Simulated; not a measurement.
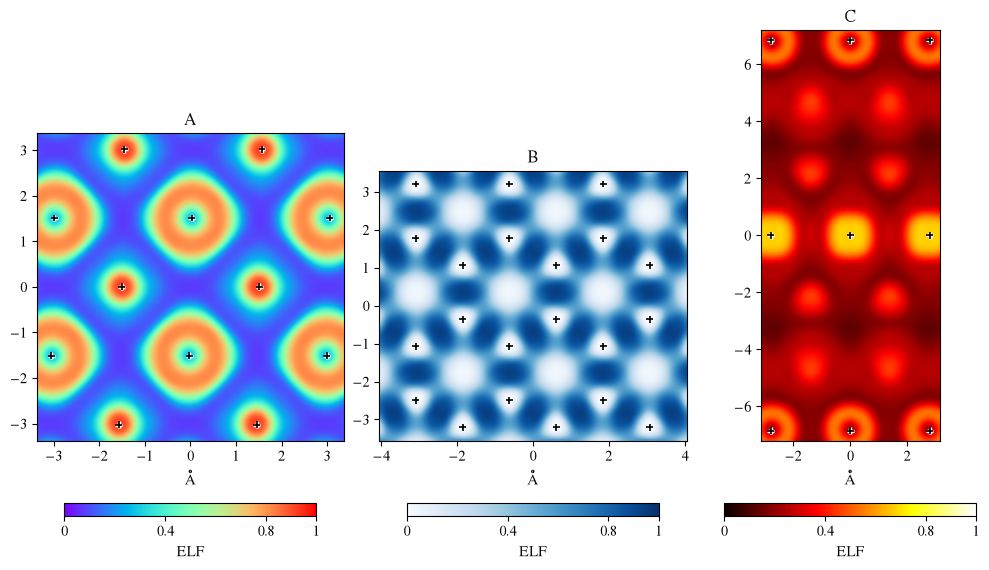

The electron localisation function of 3 systems, each on a plane through atoms (crosses mark nuclei in the plane).

Computed with Kohn-Sham DFT of a periodic cell, PBE, built-in PAW.

System 1: C, the (001) plane of the conventional cell. Space group R-3m; a cell that goes back to a database of computed crystals (as listed there, or changed since), not necessarily the ambient phase.

```xyz
6
Lattice="2.1360 1.2332 -0.0087 -2.1360 1.2332 0.0087 0.0750 0.0000 12.8308" Properties=species:S:1:pos:R:3 pbc="T T T"
C     0.0125    0.0000    2.1385
C     0.7495    1.2332    6.4125
C    -0.6495    1.2332   10.6952
C     0.7245    1.2332    2.1356
C    -0.6745    1.2332    6.4183
C     0.0625    0.0000   10.6923
```

System 2: PdPt, the (100) plane of the conventional cell. Space group R-3m; a cell that goes back to a database of computed crystals (as listed there, or changed since), not necessarily the ambient phase.

System 3: CuO, the (101̄) plane of the calculation cell. Space group I4/mmm; a cell that goes back to a database of computed crystals (as listed there, or changed since), not necessarily the ambient phase.

```yaml
crystal:
  lattice:
    - [0.00000, -2.11656, -2.15889]
    - [-2.11656, 0.00000, -2.15889]
    - [2.11656, 2.11656, -4.31778]
  atoms:
    - { symbol: Cu, position: [0.50000, 0.50000, 0.50000] }
    - { symbol: Cu, position: [0.00000, 0.00000, 0.00000] }
    - { symbol: O, position: [0.75000, 0.75000, 0.75000] }
    - { symbol: O, position: [0.25000, 0.25000, 0.25000] }
```

Question: Which map belongs to which system?

Answer: Panel A is system 3, CuO: the plane holds Cu and O. Cu–O (2.12 Å): the ELF peaks at about 0.80 in the valence shell of O, 0.6 Å from its nucleus, and is about 0.15 at the midpoint: no localised pair shows between them. Panel B is system 1, C: the plane holds C. C–C (1.42 Å): the ELF peaks at about 0.95 between the atoms, as expected for a covalent bond. Panel C is system 2, PdPt: the plane holds Pt and Pd. Pt–Pt (2.79 Å): the ELF is about 0.30 at the midpoint: no localised pair shows between them.

Wall time of the runs: PBE cell relaxation (2 runs, 2 atoms), 20 to 57 s each on 2 threads of Arm Neoverse V1; PBE relaxation (4 atoms), 74 s on 2 threads of Intel Xeon Platinum 8259CL (Skylake/Cascade Lake). Launch command: `dft run input.yaml --threads 2 --pin off --max-ram 5632MiB --backend cpu --events-out ev --progress --plain --runs-dir out`. This isn't a like-for-like benchmark. The hosts were shared, so the times are rough. The program was a development build.
